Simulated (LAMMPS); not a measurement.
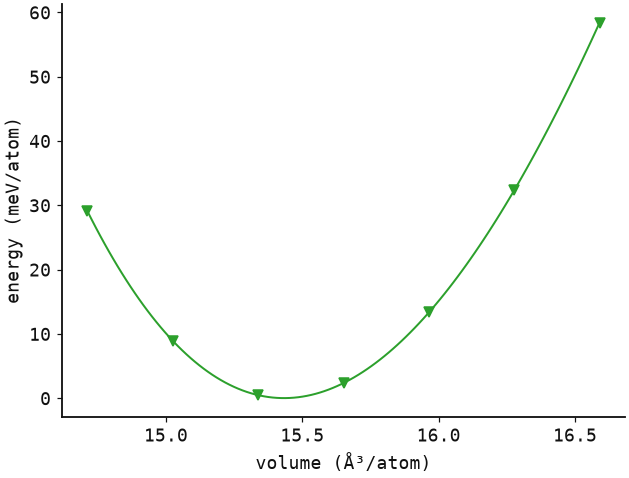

Plotted: energy against volume for Mo₃Ir, space group Pm-3n (No. 223).

Starting cell:
```xyz
8
Lattice="5.0028 0.0000 0.0000 0.0000 5.0028 0.0000 0.0000 0.0000 5.0028" Properties=species:S:1:pos:R:3 pbc="T T T"
Ir    0.0000    0.0000    0.0000
Ir    2.5014    2.5014    2.5014
Mo    0.0000    2.5014    3.7521
Mo    0.0000    2.5014    1.2507
Mo    3.7521    0.0000    2.5014
Mo    1.2507    0.0000    2.5014
Mo    2.5014    3.7521    0.0000
Mo    2.5014    1.2507    0.0000
```

Calculation (LAMMPS 22 Jul 2025 update 4): interatomic potential or force field; energies at scaled volumes of the given cell, shape and fractions fixed unless a setting frees them, counted from the fit's minimum, third-order Birch-Murnaghan fit.

- method: MEAM
- potentials: library.meam

From this curve and the settings, what does the calculation give for the pressure at the same points?

The pressure falls from 13.57 GPa at volume 14.71 Å³/atom to −15.00 GPa at 16.59 Å³/atom, and changes sign near 15.44 Å³/atom.

| volume (Å³/atom) | pressure (GPa) |
| --- | --- |
| 14.71 | 13.57 |
| 15.03 | 7.20 |
| 15.34 | 1.57 |
| 15.65 | −3.39 |
| 15.96 | −7.76 |
| 16.28 | −11.62 |
| 16.59 | −15.00 |

Limits of the calculation: cross terms by mixing rule.

Timing: the LAMMPS run behind this took 0.09 s of wall time on one thread of Arm Neoverse V2. Launch command: `lmp -in in.lammps -log none -nocite`. The host was shared with other jobs.
